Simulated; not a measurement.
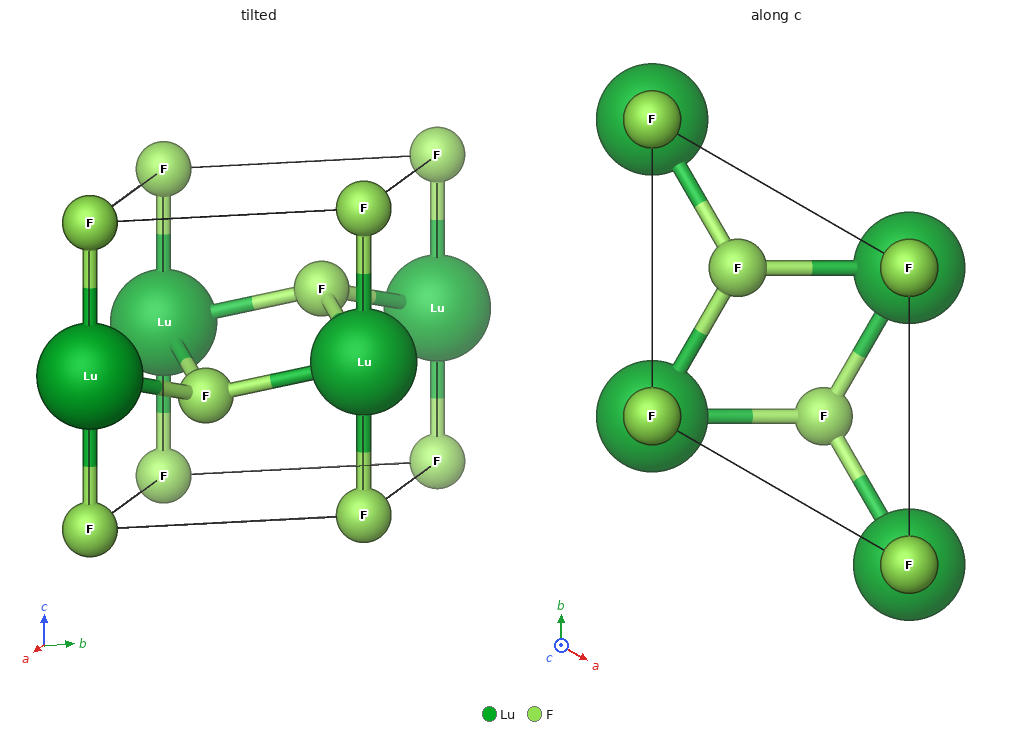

Drawn in the ball-and-stick manner and seen slightly off an axis and along the c axis. The outline marks the conventional unit cell.

LuF3, space group P-3m1 (No. 164), a = 3.723 Å, b = 3.723 Å, c = 4.110 Å, α = 90.00°, β = 90.00°, γ = 120.00°. The model was built from a structure listed in the Materials Project. The cell was then strained or its atoms displaced on purpose. It went into a calculation with the program.

This one geometry was computed with an electronic-structure code (DFT, plane waves, PAW) at three levels of theory: HSE06, r2SCAN and PBE. It was relaxed with r2SCAN and then strained.

Q: Which level gives the highest pressure at this volume, and what does that say about its equilibrium volume?

A: Highest: PBE (18.8 GPa), which points to the largest equilibrium volume. Lowest, with the smallest volume: r2SCAN (14.0 GPa). Levels within 0.5 GPa of each other can't be told apart.

Q: How does the band gap change with the level of theory?

A: PBE: a gap of 6.79 eV, indirect; r2SCAN: a gap of 7.21 eV, indirect; HSE06: a gap of 9.67 eV, indirect.

Q: Collect the results in a table.

A:
| level | cutoff (eV) | k-mesh of the run's cell | gap (eV) | pressure (GPa) |
| --- | --- | --- | --- | --- |
| HSE06 | 420 | 6×6×4 | 9.67 | 15.8 |
| r2SCAN | 500 | 12×12×6 | 7.21 | 14.0 |
| PBE | 420 | 12×12×6 | 6.79 | 18.8 |

Gaps are taken on the k-mesh or band path of each run.

Wall time of the runs with 4 atoms in the input: PBE single point, 6.8 s; r2SCAN single point, 10 s; HSE06 single point, 78 s. They ran on 4 threads of Arm Neoverse N1. Launch command: `dft run input.yaml --threads 4 --pin off --max-ram 3686MiB --backend cpu --events-out ev --progress --plain --runs-dir out`. Each time covers all that its run computed. The hosts were shared, and the program was a development build.
